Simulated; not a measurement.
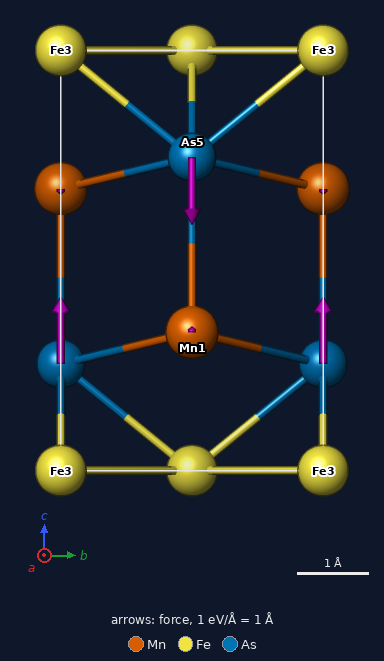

Starting geometry of solid MnFeAs (set up in P4/nmm) (coarse preliminary run) with the computed forces as purple arrows. A ball-and-stick model of the cell of the calculation, seen along the a axis.

Theory: DFT r2SCAN, scalar-relativistic, plane waves, PAW.

Input file:
```yaml
crystal:
  lattice:
    - [3.7429, 0.0, 0.0]
    - [0.0, 3.7429, 0.0]
    - [0.0, 0.0, 5.9947]
  atoms:
    - { symbol: Mn, position: [0.0, 0.5, 0.3293], spin: 4.03 }
    - { symbol: Mn, position: [0.5, 0.0, 0.6707], spin: 4.03 }
    - { symbol: Fe, position: [0.0, 0.0, 0.0], spin: 2.7 }
    - { symbol: Fe, position: [0.5, 0.5, 0.0], spin: 2.7 }
    - { symbol: As, position: [0.0, 0.5, 0.746] }
    - { symbol: As, position: [0.5, 0.0, 0.254] }
basis:
  ecutwfc: 500
kpoints:
  mp_grid: { grid: [6, 6, 4] }
hamiltonian:
  xc: r2scan
scf:
  occupations: { method: gaussian, width: 0.1 }
output:
  forces: true
  stress: true
  eigenvalues: true
  populations: true
magnetization:
  spin_polarized: true
relax:
  adjacent_minimum: "off"
  f_tol: 0.05
  max_steps: 80
  cell: { stress_tol: 0.5 }
```

Run as
```bash
dft run input.yaml --threads 1 --pin off --max-ram 2560MiB --backend cpu --events-out ev --progress --plain --runs-dir out
```

What follows when this structure is relaxed?

Answer. It isn't relaxed: the largest force vector, on As atoms, is 0.98 eV/Å. The atoms end up moving mostly along the starting forces (cosine between the two patterns 1.00). The largest moves relative to the cell, 0.066 Å, are those of As5 and As6. As5 goes along −c. Largest moves by element: As 0.066 Å, Mn 0.009 Å. Fe stays in place. The volume changes by +4.6 %, with a = b 3.743 → 3.726 Å (−0.4 %), c 5.995 → 6.326 Å (+5.5 %). Among the contacts that change: Fe3–As5 2.413 → 2.504 Å, Mn1–As5 2.498 → 2.561 Å, Mn1–As6 2.685 → 2.668 Å, Fe3–Fe4 2.647 → 2.635 Å. The space group stays P4/nmm (No. 129). Over 3 accepted moves (4 points after the start) the energy falls by 0.222 eV per cell of the calculation. The largest force component goes from 0.98 to 0.017 eV/Å. The pressure goes from 6.36 to 0.07 GPa. The SCF was repeated once at an unchanged geometry on a basis and grid sized afresh for the cell, which shifted the energy by 3.4 meV per cell of the calculation at most. The program noted that the starting moments weren't kept. Cost: 8.4 min on 1 thread of Arm Neoverse V1 (shared host), peak memory 0.92 GiB.
